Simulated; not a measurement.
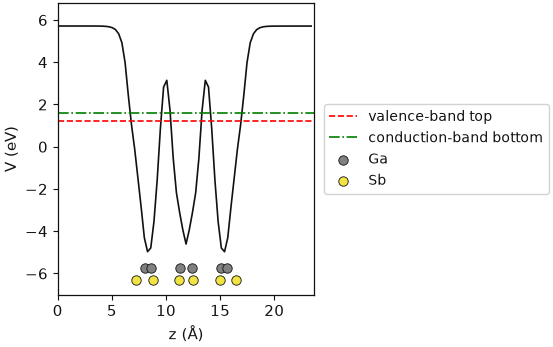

Plane-averaged electrostatic potential energy of an electron across the slab; circles at the bottom mark the heights of the atoms (positions after relaxation). System: a (100) slab cut from GaSb (P6_3mc), ended by GaSb planes, 12 atoms in the cell. DFT PBEsol, scalar-relativistic, plane waves, PAW, no spin polarisation, 8×5×1 k mesh, 420 eV cutoff, Gaussian smearing of 0.1 eV.

From the vacuum level at the right face the ionisation potential is 4.49 eV and the electron affinity 4.09 eV; the left face gives the same. The slab's gap, their difference before rounding, is 0.39 eV. The two vacuum levels agree, so the slab has no net dipole along its normal. The outermost atoms are 9.3 Å apart, which leaves 14.4 Å of vacuum in a cell 23.7 Å high.

Spin-orbit coupling is left out, which matters for Sb.

Timing: the PBEsol relaxation behind this (12 atoms in its input) took 17 min on one thread of Intel Xeon Platinum 8259CL (Skylake/Cascade Lake), with a peak memory of 1.4 GiB. The host was shared, so the time is rough. The program was a development build.
